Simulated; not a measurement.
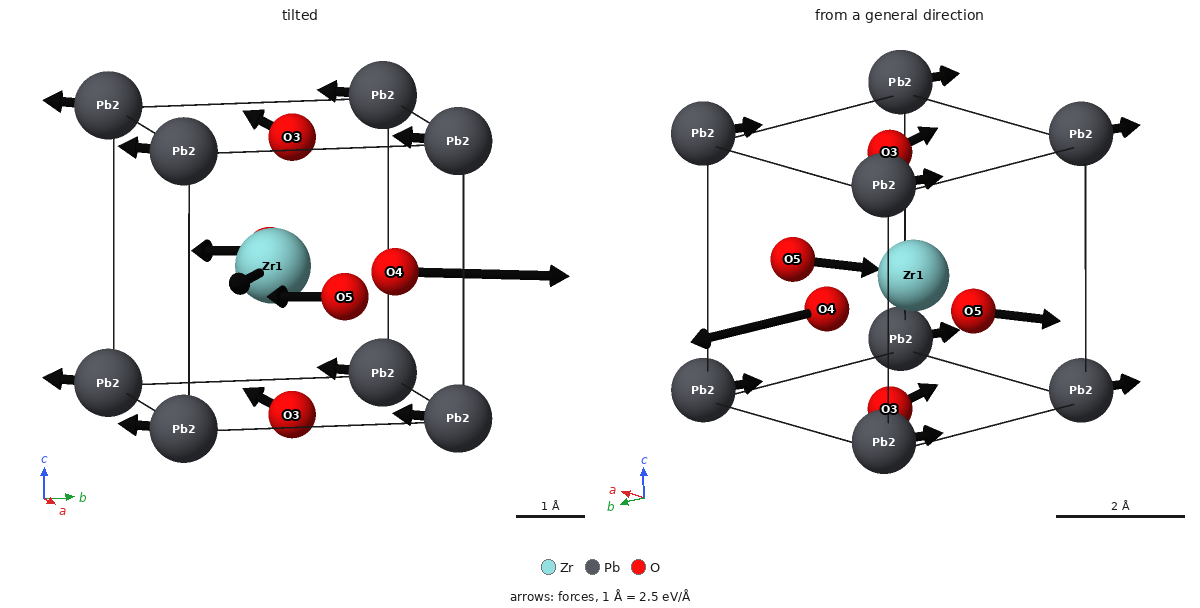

Spheres-only model, viewed slightly off an axis and from a general direction. The edges of the simulation cell are marked. The arrows are the computed forces on the atoms.

System: ZrPbO3. Method used: unnamed code, DFT PBEsol, scalar-relativistic, plane waves, PAW. It ran with a cutoff energy of 420 eV, an 8×8×8 grid in reciprocal space, Gaussian smearing of 0.05 eV, no spin polarisation.

Q: Has this structure been optimised to equilibrium?

A: No. The atoms still feel forces of up to about 5.7 eV/Å, far above a usual threshold of 0.01 to 0.03 eV/Å.

Q: Name the atom under the greatest force.

A: O4, about 5.7 eV/Å.

Q: Give the mean magnitude of the force by element.

A: Mean magnitudes: about Zr 2.9 eV/Å, Pb 1.3 eV/Å, O 3.2 eV/Å.

Its origin is a structure as deposited in the Crystallography Open Database. The cell was then strained or its atoms displaced on purpose. It was run through an electronic-structure code as a DFT input.

Timing: the PBEsol single point behind this (5 atoms in its input) needed 38 s of wall time on 2 threads of Arm Neoverse V1, with a peak memory of 0.65 GiB. The host was shared, and the program was a development build.
